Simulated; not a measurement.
Input structure:

```cif
data_structure
_symmetry_space_group_name_H-M 'P 1'
_symmetry_Int_Tables_number 1
_cell_length_a 4.1756
_cell_length_b 4.1756
_cell_length_c 4.1756
_cell_angle_alpha 90.000
_cell_angle_beta 90.000
_cell_angle_gamma 90.000
_cell_volume 72.80
loop_
_atom_site_label
_atom_site_type_symbol
_atom_site_fract_x
_atom_site_fract_y
_atom_site_fract_z
_atom_site_occupancy
Ta1 Ta 0.00000 0.00000 0.00000 1
Ta2 Ta 0.00000 0.50000 0.50000 1
Ta3 Ta 0.50000 0.00000 0.50000 1
Ta4 Ta 0.50000 0.50000 0.00000 1
```

### Say what kind of structure these coordinates give.

The element is tantalum. The structure has Fm-3m (No. 225) symmetry and a face-centred cubic lattice. Type of structure: face-centred cubic (Cu type). The cell holds four atoms. Each Ta has twelve Ta in a cuboctahedral arrangement at 2.95 Å. The bonds build a three-dimensional framework.

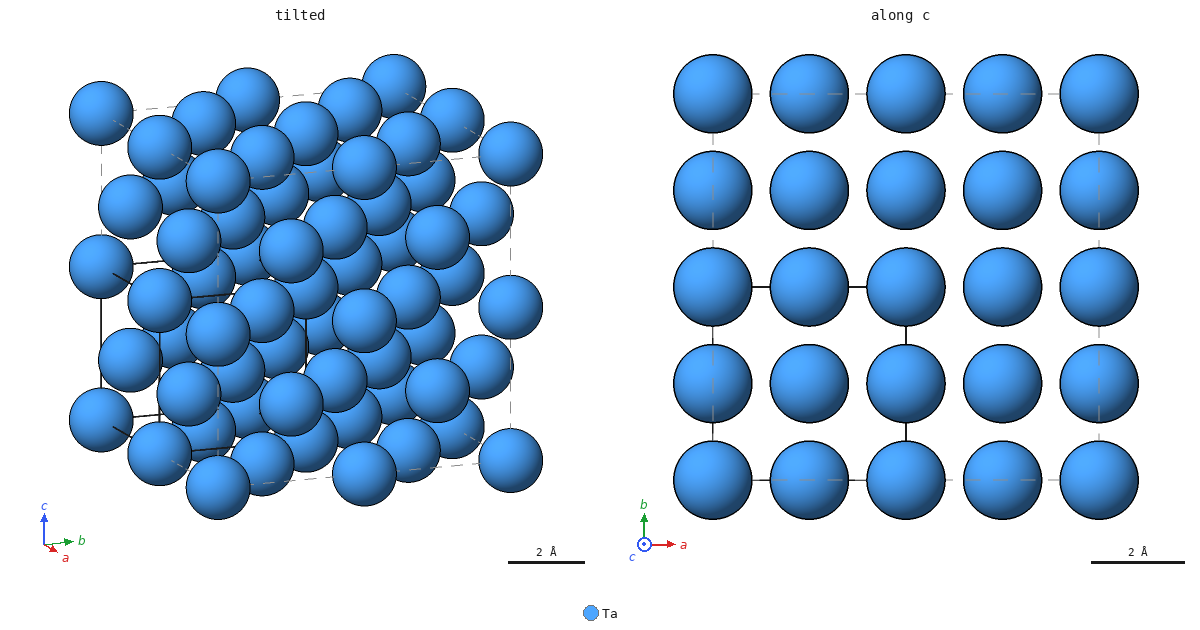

Structure drawing (spheres-only), viewed slightly off an axis and along the c axis. A block of 2×2×2 cells is shown, with one conventional unit cell in solid outline. Colours: tantalum blue.

The cell started as a structure as deposited in the Crystallography Open Database. Earlier steps of the study may have refined or changed the cell and positions. The program was used for an electronic-structure calculation on it.

Time and hardware: a run of the PBEsol single point behind this took 8.5 s of wall time on 2 threads of AMD EPYC 7571, with a peak memory of 0.38 GiB. Command: `dft run input.yaml --threads 2 --pin off --max-ram 5120MiB --backend cpu --events-out ev --progress --plain --runs-dir out`. The host was shared, and the program was a development build.
